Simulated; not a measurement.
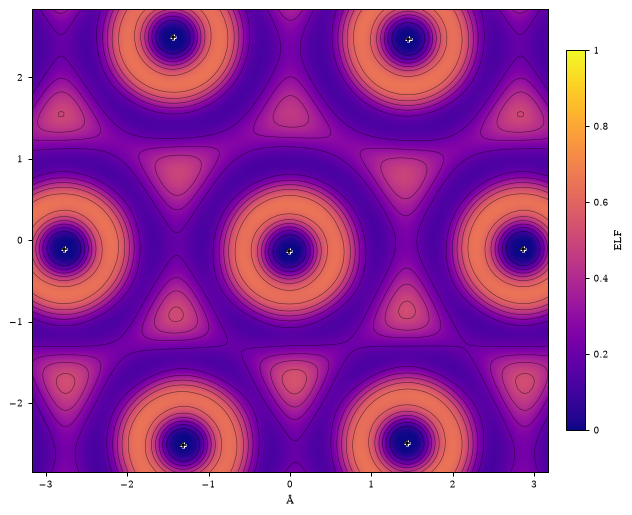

The electron localisation function on a plane through atoms (crosses mark nuclei in the plane).

Computed with DFT PBEsol, scalar-relativistic, plane waves, PAW.

Candidates:
A. C (slab), a = 2.51 Å, b = 2.51 Å, c = 27.44 Å, α = 90.00°, β = 90.00°, γ = 90.00°. 
B. TaAs, a = 3.43 Å, b = 3.43 Å, c = 11.83 Å, α = 90.00°, β = 90.00°, γ = 90.00°. Space group Pmm2; a cell that goes back to a database of computed crystals (as listed there, or changed since), not necessarily the ambient phase; not relaxed (largest force 1.6 eV/Å); computed pressure about −3 GPa in this cell.
C. Ti, a = 5.64 Å, b = 5.71 Å, c = 5.74 Å, α = 60.20°, β = 60.82°, γ = 61.00°. Space group P1; changed on purpose from its base cell (all atoms moved at random (sigma 0.06 A a component), cell strained at random (sigma 0.01)); not relaxed (largest force 0.8 eV/Å); computed without spin polarisation.

### Which system is this?

Candidate C: Ti on the (001) plane of the conventional cell, which holds Ti. Ti–Ti (2.71 Å): the ELF is about 0.20 at the midpoint: no shared electron pair shows on this line. Ti–Ti (2.75 Å): the ELF is about 0.20 at the midpoint (no shared electron pair shows on this line).

Wall times: PBEsol relaxation (15 atoms), 50 s; PBEsol single point (2 runs, 8 atoms), 51 s to 1.8 min each. They ran on 2 threads of Intel Xeon 6975P-C (Granite Rapids). This isn't a like-for-like benchmark. The hosts were shared, so the times are rough. The program was a development build.
